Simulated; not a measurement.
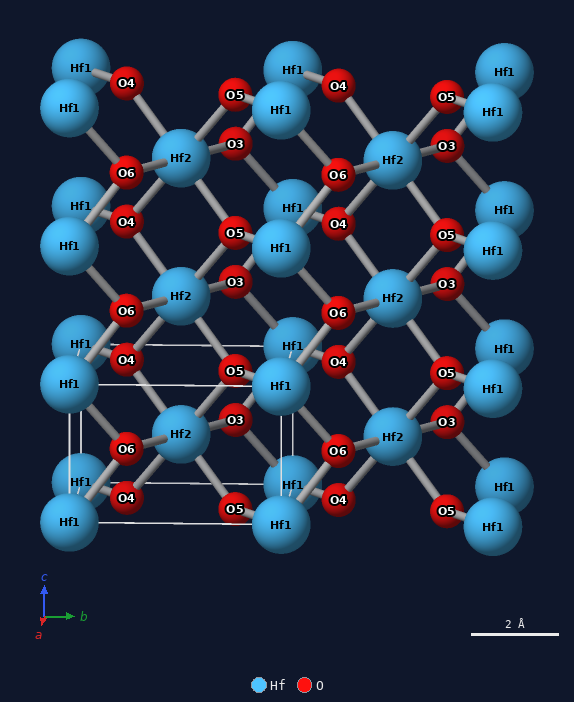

**Figure 1.** The structure (ball-and-stick view of the cell of the calculation, repeated 1 × 2 × 3, seen at an oblique angle; atoms are numbered from 1 in the order of the input). An atom can appear more than once, as a periodic image. Near neighbours in the periodic cell (some may lie outside the picture): Hf has 6 O at 2.16 Å; O has 3 Hf at 2.16 Å.

# HfO2: a changed input and its effect

System: HfO2 (Pnnm, 6 atoms in the cell).
Method of the first run: DFT PBE, scalar-relativistic, plane waves, PAW, PAW set soft_1, no spin polarisation.

The structure derives from a Materials Project entry. Text and figures count atoms from 1; the logs count them from 0 in places.

**Input, the first run**
```yaml
crystal:
  lattice:
    - [4.8812150602, 0.0, 0.0]
    - [0.0, 4.8812150602, 0.0]
    - [0.0, 0.0, 3.2378896156]
  atoms:
    - { symbol: Hf, position: [0.0, 0.0, 0.0] }
    - { symbol: Hf, position: [0.5, 0.5, 0.5] }
    - { symbol: O, position: [0.1267305643, 0.7370983459, 0.5] }
    - { symbol: O, position: [0.3732694357, 0.2370983459, 0.0] }
    - { symbol: O, position: [0.6267305643, 0.7629016541, 0.0] }
    - { symbol: O, position: [0.8732694357, 0.2629016541, 0.5] }
basis:
  ecutwfc: 520.0
kpoints:
  mp_grid: { grid: [6, 6, 8] }
hamiltonian:
  xc: pbe
  pseudopotentials: { kind: paw, paw: { folder: soft_1 } }
scf:
  occupations: { method: gaussian, width: 0.05 }
output:
  forces: true
  stress: true
  eigenvalues: true
```

Command:
```bash
dft run input.yaml --threads 2 --pin off --max-ram 4096MiB --backend cpu --events-out ev --progress --plain --runs-dir out
```

Hardware: 2 threads of Arm Neoverse N1, 98 GiB of memory available, shared host.

**Output, shortened to warnings, some set-up lines, iterations and results (the first run)**
```
Basis set: ecut = 520 eV, 2065 PW (Γ), exchange–correlation on 80×80×50 points (8 copies of the dense FFT grid, shifted against one another)
Symmetry: 8 space group operations
k-points: 80 of 288
Initial density: superposition of atomic densities (chi_scale 0.1, normalization cell, long waves kept (reshape's long-wave potential 0.00 eV rms))
[...]
SCF iter   1: F=—  HF=-33725.304926 eV  |F-HF|=—  |Δ(HF+E_count)|=         —  Δρ=8.65e-2  dr2=4.59e0  ethr=3.10e-3  ⟨swp⟩=5.9  Hψ=11893  notcnv=0  defer=2
SCF iter   2: F=—  HF=-33724.319683 eV  |F-HF|=—  |Δ(HF+E_count)|=   9.85e-1  Δρ=4.00e-2  dr2=1.09e0  ethr=3.10e-3  ⟨swp⟩=2.6  Hψ=7833  notcnv=0  defer=145
SCF iter   3: F=—  HF=-33724.063886 eV  |F-HF|=—  |Δ(HF+E_count)|=   2.56e-1  Δρ=2.20e-2  dr2=3.25e-1  ethr=1.43e-3  ⟨swp⟩=2.0  Hψ=6288  notcnv=0  defer=65
SCF iter   4: F=—  HF=-33724.025395 eV  |F-HF|=—  |Δ(HF+E_count)|=   3.85e-2  Δρ=7.69e-3  dr2=2.53e-2  ethr=4.28e-4  ⟨swp⟩=2.6  Hψ=7191  notcnv=0  defer=65
SCF iter   5: F=—  HF=-33724.045323 eV  |F-HF|=—  |Δ(HF+E_count)|=   1.99e-2  Δρ=3.78e-3  dr2=1.11e-2  ethr=3.33e-5  ⟨swp⟩=2.0  Hψ=6440  notcnv=0  defer=80
SCF iter   6: F=—  HF=-33724.039795 eV  |F-HF|=—  |Δ(HF+E_count)|=   5.53e-3  Δρ=8.34e-4  dr2=4.52e-4  ethr=1.46e-5  ⟨swp⟩=2.0  Hψ=6604  notcnv=0  defer=80
SCF iter   7: F=—  HF=-33724.040600 eV  |F-HF|=—  |Δ(HF+E_count)|=   8.05e-4  Δρ=4.75e-4  dr2=1.39e-4  ethr=5.95e-7  ⟨swp⟩=2.0  Hψ=6564  notcnv=0  defer=80
SCF iter   8: F=—  HF=-33724.040681 eV  |F-HF|=—  |Δ(HF+E_count)|=   8.11e-5  Δρ=7.50e-5  dr2=4.66e-6  ethr=1.83e-7  ⟨swp⟩=2.0  Hψ=6542  notcnv=0  defer=80
SCF iter   9: F=—  HF=-33724.040697 eV  |F-HF|=—  |Δ(HF+E_count)|=   1.55e-5  Δρ=1.51e-5  dr2=1.86e-7  ethr=6.13e-9  ⟨swp⟩=2.0  Hψ=6571  notcnv=0  defer=80
SCF iter  10: F=-33724.040697 eV  HF=-33724.040697 eV  |F-HF|=7.76e-9  |Δ(HF+E_count)|=   3.18e-7  Δρ=2.99e-6  dr2=6.64e-9  ethr=1.32e-10  ⟨swp⟩=10.8  Hψ=16491  notcnv=0
SCF 1 converged in 10 iterations: F = -33724.040697 eV  dr2 = 6.64e-9
SCF converged after 10 iterations
Free energy (F): -33724.040697 eV
Harris-Foulkes:  -33724.040697 eV  (|F-HF|=7.76e-9)
Internal energy: -33724.040697 eV  (E = F + TS)
E sigma→0 (E₀):  -33724.040697 eV
Fermi energy:    12.887719 eV
--- Per-component energies (eV) ---
  E_band       = -240.363276
  E_kinetic    = 1471.013122
  E_local      = -15335.783829  (includes V_loc(G=0)·N_el)
  E_nonlocal   = 336.785419
  E_hartree    = 7226.393373
  E_xc         = -815.276933
  E_vxc        = -869.481472  (∫ρ·V_xc dr)
  E_paw        = -16048.328543  (= ΣΔE_a)
  E_vpaw       = -295.686270  (= ΣTr[D̂ρ^β])
  E_aug_tail   = 0.001041  (compensation charges beyond the density's cutoff)
  E_ewald      = -10558.844347
  E_smearing   = -0.000000  (= −TS)
  E_closure    = -0.000000  (closes the sum)
  Σ components = -33724.040697   (vs F -33724.040697, Δ=0.00e0)
--- Forces (eV/Å), atoms counted from 1 ---
  atom   1  Hf     0.00000000     0.00000000    -0.00000000
  atom   2  Hf    -0.00000000     0.00000000    -0.00000000
  atom   3  O      0.51165126     1.42243896     0.00000000
  atom   4  O     -0.51165126     1.42243896    -0.00000000
  atom   5  O      0.51165126    -1.42243896     0.00000000
  atom   6  O     -0.51165126    -1.42243896    -0.00000000
  max |Σ_I F_I| component: 6.66e-16 eV/Å
--- Stress (GPa, compression-positive) ---
       -9.507189       0.000000       0.000000
        0.000000     -12.928562       0.000000
        0.000000       0.000000      -9.408615
  P = ⅓ Tr σ = -10.6148 GPa (-106.148 kbar)
```

For the second run the input was changed thus:
```diff
-basis:
-  ecutwfc: 520.0
-  xc: pbe
+  xc: r2scan
+  initial_density: { chi_scale: 0.3 }
```

What does this change do to the results?

The total energies belong to different methods, so their difference says nothing on which is more stable or more accurate. The gap on the mesh goes from 3.49 to 3.99 eV. The pressure goes from −10.61 to −15.79 GPa. The largest force goes from 1.512 to 1.689 eV/Å. The functional changes from PBE to r2SCAN. The SCF takes 15 iterations against 10. The plane waves at Γ go from 2065 to 1947. On the same kind of shared host the second run took about 3 times as long.

**Output, shortened to warnings, some set-up lines, iterations and results (the second run)**
```
Basis set: ecut = 500 eV, 1947 PW (Γ), exchange–correlation on 144×144×96 points (64 copies of the dense FFT grid, shifted against one another)
Symmetry: 8 space group operations
k-points: 80 of 288
Initial density: superposition of atomic densities (chi_scale 0.3, normalization cell, long waves kept (reshape's long-wave potential 0.00 eV rms))
[...]
SCF iter   1: F=—  HF=-33860.167390 eV  |F-HF|=—  |Δ(HF+E_count)|=         —  Δρ=8.29e-1  dr2=7.26e2  dr2_τ=4.68e1  ethr=3.10e-3  ⟨swp⟩=6.0  Hψ=15165  notcnv=0  defer=5
SCF iter   2: F=—  HF=-34023.281071 eV  |F-HF|=—  |Δ(HF+E_count)|=    1.63e2  Δρ=2.43e0  dr2=3.90e3  dr2_τ=4.40e2  ethr=3.10e-3  ⟨swp⟩=15.9  Hψ=37393  notcnv=0  defer=484  …
SCF iter   3: F=—  HF=-33777.897202 eV  |F-HF|=—  |Δ(HF+E_count)|=    2.45e2  Δρ=3.00e-1  dr2=5.61e1  dr2_τ=3.13e1  ethr=3.10e-3  ⟨swp⟩=10.7  Hψ=29929  notcnv=0  defer=117
SCF iter   4: F=—  HF=-33765.981830 eV  |F-HF|=—  |Δ(HF+E_count)|=    1.19e1  Δρ=2.10e-1  dr2=1.97e1  dr2_τ=6.46e-1  ethr=3.10e-3  ⟨swp⟩=4.5  Hψ=9377  notcnv=0  defer=137
SCF iter   5: F=—  HF=-33758.118411 eV  |F-HF|=—  |Δ(HF+E_count)|=    7.86e0  Δρ=1.50e-1  dr2=9.04e0  dr2_τ=6.92e-1  ethr=3.10e-3  ⟨swp⟩=4.1  Hψ=8240  notcnv=0  defer=137
[... 6 lines ...]
SCF iter  12: F=—  HF=-33753.030595 eV  |F-HF|=—  |Δ(HF+E_count)|=   5.62e-5  Δρ=9.59e-5  dr2=3.20e-6  dr2_τ=3.59e-7  ethr=6.65e-8  ⟨swp⟩=2.3  Hψ=6684  notcnv=0  defer=80
SCF iter  13: F=—  HF=-33753.030595 eV  |F-HF|=—  |Δ(HF+E_count)|=   5.83e-7  Δρ=2.26e-5  dr2=1.23e-7  dr2_τ=2.60e-8  ethr=4.21e-9  ⟨swp⟩=2.1  Hψ=6564  notcnv=0  defer=80
SCF iter  14: F=—  HF=-33753.030595 eV  |F-HF|=—  |Δ(HF+E_count)|=   1.81e-7  Δρ=1.42e-5  dr2=1.22e-7  dr2_τ=1.05e-8  ethr=1.32e-10  ⟨swp⟩=13.0  Hψ=21535  notcnv=0
SCF iter  15: F=-33753.030595 eV  HF=-33753.030595 eV  |F-HF|=4.22e-10  |Δ(HF+E_count)|=   2.97e-8  Δρ=9.88e-7  dr2=2.33e-10  dr2_τ=1.02e-10  ethr=1.32e-10  ⟨swp⟩=2.8  …
SCF 1 converged in 15 iterations: F = -33753.030595 eV  dr2 = 2.33e-10
SCF converged after 15 iterations
Free energy (F): -33753.030595 eV
Harris-Foulkes:  -33753.030595 eV  (|F-HF|=4.22e-10)
Internal energy: -33753.030595 eV  (E = F + TS)
E sigma→0 (E₀):  -33753.030595 eV
Fermi energy:    12.756955 eV
--- Per-component energies (eV) ---
  E_band       = -298.094231
  E_kinetic    = 1474.893201
  E_local      = -15340.162075  (includes V_loc(G=0)·N_el)
  E_nonlocal   = 326.943143
  E_hartree    = 7230.354519
  E_xc         = -784.783993
  E_vxc        = -965.510126  (∫ρ·V_xc dr)
  E_paw        = -16101.947682  (= ΣΔE_a)
  E_vpaw       = -308.953947  (= ΣTr[D̂ρ^β])
  E_aug_tail   = 0.001297  (compensation charges beyond the density's cutoff)
  E_vtau       = 53.983990  (kinetic-family band-sum trace: ∫τ·v_τ [+ j·A + Jᵃ·Aᵃ] dr)
  E_ewald      = -10558.844347
  E_core_change = 0.515344  (= ΣΔE_core)
  E_smearing   = -0.000000  (= −TS)
  E_closure    = -0.000000  (closes the sum)
  Σ components = -33753.030595   (vs F -33753.030595, Δ=0.00e0)
--- Forces (eV/Å), atoms counted from 1 ---
  atom   1  Hf     0.00000000     0.00000000    -0.00000000
  atom   2  Hf    -0.00000000     0.00000000    -0.00000000
  atom   3  O      0.57679809     1.58796950     0.00000000
  atom   4  O     -0.57679809     1.58796950    -0.00000000
  atom   5  O      0.57679809    -1.58796950     0.00000000
  atom   6  O     -0.57679809    -1.58796950    -0.00000000
  max |Σ_I F_I| component: 2.22e-16 eV/Å
--- Stress (GPa, compression-positive) ---
      -14.596374       0.000000       0.000000
        0.000000     -18.210377       0.000000
        0.000000       0.000000     -14.554174
  P = ⅓ Tr σ = -15.7870 GPa (-157.870 kbar)
```

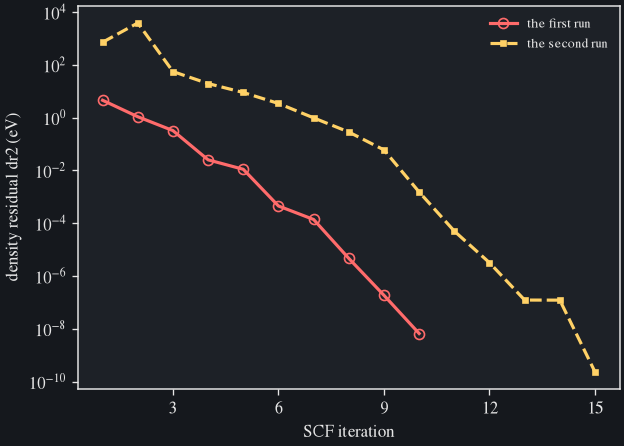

**Figure 2.** Convergence of the two runs: density residual dr2 against the SCF iteration. The first run takes 10 iterations in all, and the second run takes 15.

**The two runs side by side**

| quantity | the first run | the second run |
| --- | --- | --- |
| outcome | converged | converged |
| free energy per atom (eV) | −5620.6734 | −5625.5051 |
| gap on the mesh (eV) | 3.49 | 3.99 |
| pressure (GPa) | −10.61 | −15.79 |
| largest force (eV/Å) | 1.512 | 1.689 |
| SCF iterations | 10 | 15 |
| irreducible k-points | 80 | 80 |
| plane waves at Γ | 2065 | 1947 |
| wall time (shared host) | 26 s | 76 s |

For both runs: Spin–orbit coupling is left out, which matters for Hf. For the first run: The cell is under a tension of 10.6 GPa at this level, so it is not at its volume of zero pressure. For the second run: The cell is under a tension of 15.8 GPa at this level, so it is not at its volume of zero pressure.
